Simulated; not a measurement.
```xyz
25
Lattice="5.9476 0.0000 0.0000 0.0000 5.9476 0.0000 0.0000 0.0000 22.2056" Properties=species:S:1:pos:R:3 pbc="T T T"
Ti    1.4869    1.4869    8.0000
Ti    1.4869    4.4607    8.0000
Ti    4.4607    1.4869    8.0000
Ti    4.4607    4.4607    8.0000
N     2.9738    2.9738    8.0000
N     2.9738    0.0000    8.0000
N     0.0000    2.9738    8.0000
N     0.0000    0.0000    8.0000
Ti    2.9738    2.9738   10.0811
Ti    2.9738    0.0000   10.0700
Ti    0.0000    2.9738   10.0700
Ti    0.0000    0.0000   10.0245
N     4.4566    4.4566   10.0574
N     4.4566    1.4910   10.0574
N     1.4910    4.4566   10.0574
N     1.4910    1.4910   10.0574
Ti    4.4782    4.4782   12.1041
Ti    4.4782    1.4695   12.1041
Ti    1.4695    4.4782   12.1041
Ti    1.4695    1.4695   12.1041
N     0.0000    0.0000   12.0110
N     0.0000    2.9738   12.2124
N     2.9738    0.0000   12.2124
N     2.9738    2.9738   12.2322
F     0.0000    0.0000   14.2538
```

Relaxed with some atoms or directions held in place (force components of up to 1.9 eV/Å remain); the program warned that a starting moment wasn't kept; spin-polarised, but the moments vanished.

All numbers below come from an electronic-structure code, DFT PBE+D3(BJ), scalar-relativistic, plane waves, PAW.

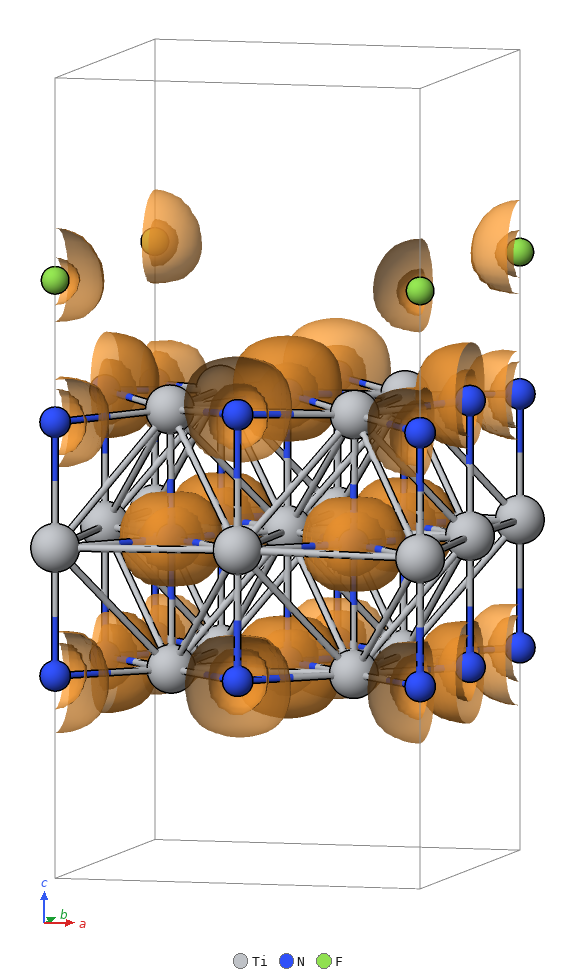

Ti₁₂N₁₂F (slab). Isosurface of the ELF at 0.75 (orange), seen slightly off an axis. Only the valence region is drawn (cores and ρ < 0.01 e/Å³ removed). Sticks mark near contacts.

**Describe the localisation domains.**

The surface consists of one region wrapped around F (its valence shell) and twelve regions wrapped around N (the valence shell of each), counted in one cell of 25 atoms. Counts are for one cell; the picture repeats the cell along the surface. Along the contacts the grid gives the following. Ti–N (1.99 Å): the ELF peaks at about 0.80 in the valence shell of N, 0.6 Å from its nucleus, and is about 0.25 at the midpoint (no shared electron pair shows on this line). N–F (2.24 Å): the ELF is about 0.05 at the midpoint; no localised pair shows between them.

Timing: the PBE+D3(BJ) relaxation behind this (25 atoms in its input) needed 48 s (wall time) on 8 threads of Intel Xeon 6975P-C (Granite Rapids), with a peak memory of 2.7 GiB. The command was `dft run input.yaml --threads 8 --pin off --max-ram 20480MiB --backend cpu --events-out ev --progress --plain --runs-dir out`. The host was shared, and the program was a development build.
